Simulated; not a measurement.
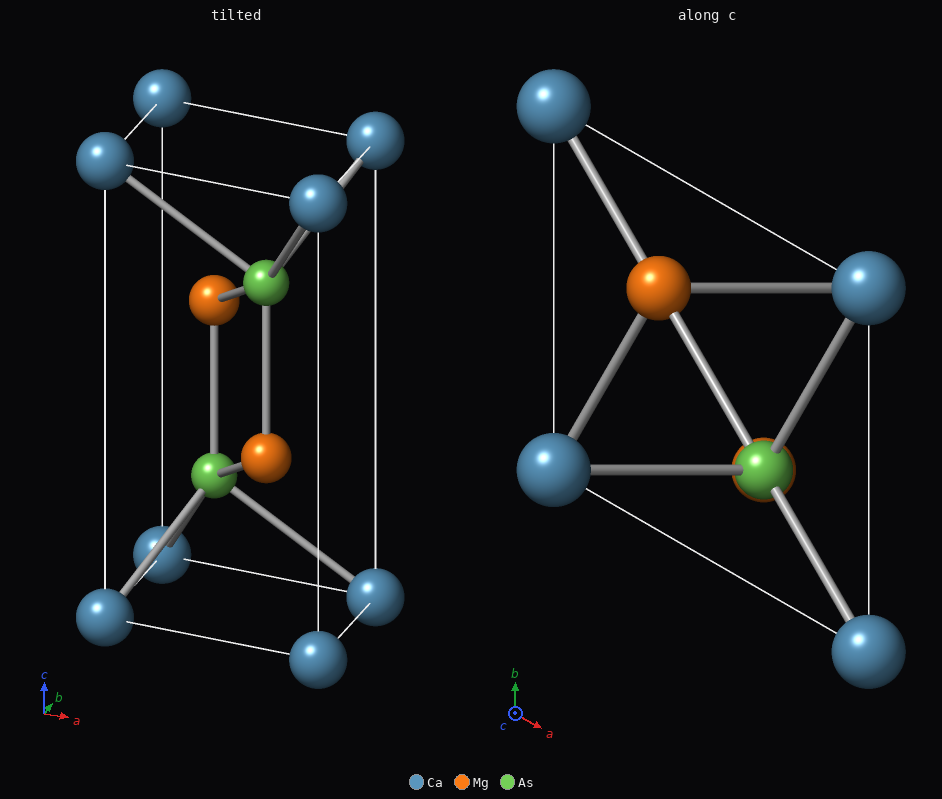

Drawn in the ball-and-stick manner and seen slightly off an axis and along the c axis. Atoms at the boundary of the conventional unit cell (the box) are drawn once for each face, edge or corner they touch. Cell: a = 4.32 Å, b = 4.32 Å, c = 7.11 Å, α = 90.00°, β = 90.00°, γ = 120.00°.

Provenance: a structure as deposited in the Crystallography Open Database, scaled to 99.0 % of the listed volume; not relaxed. It went into a calculation with the program.

Characterise what is shown.

Answer. The structure is one of CaMg2As2. The lattice is primitive hexagonal and the space group P-3m1 (No. 164). Prototype: CaAl₂Si₂ type. The cell has 5 atoms, namely 1 Ca, 2 Mg, 2 As. The coordination shell of Ca holds six As in an octahedral arrangement at about 3.1 Å. The Mg atoms are each bonded to four As in a tetrahedral arrangement at about 2.6 to 2.7 Å. Each As atom has four Mg and three Ca (about 2.6 to 2.7 Å to Mg, 3.1 Å to Ca) around it. With all bonds counted the structure is a three-dimensional framework. Leaving out the bonds to Ca, what remains is MgAs layers parallel to (001).

The calculation: DFT, PAW plane waves, PBEsol, with an energy cutoff of 420 eV, k-points about 0.24 Å⁻¹ apart, Gaussian smearing of 0.028 eV, no spin polarisation.

Metal, semiconductor or insulator?

Answer. A semiconductor at this level, with a gap of 1.27 eV on the k-mesh.

List the Bader charges.

Answer. Ca +1.39 e; Mg +1.52 e; As -2.22 e.

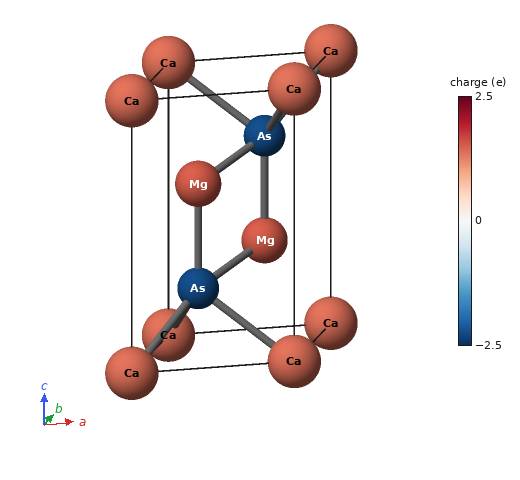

The atoms coloured by those charges. The run's cell of 5 atoms is drawn, so axes and origin can differ from the first picture.

Is the structure relaxed at this level of theory?

Answer. No. The largest force is 0.17 eV/Å, on As. The pressure is -0.1 GPa, close to zero. The stress isn't hydrostatic: its largest component is 0.5 GPa in size.

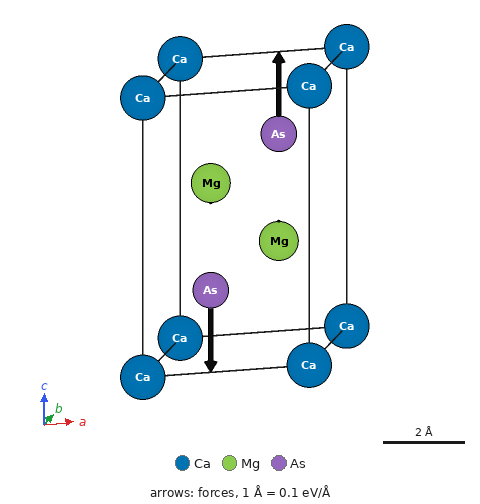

The forces as arrows. The run's cell of 5 atoms is drawn, so axes and origin can differ from the first picture.

Timing: the run behind this (5 atoms in its input) took 39 s (wall time) on one thread (processor not recorded). The program was a development build.
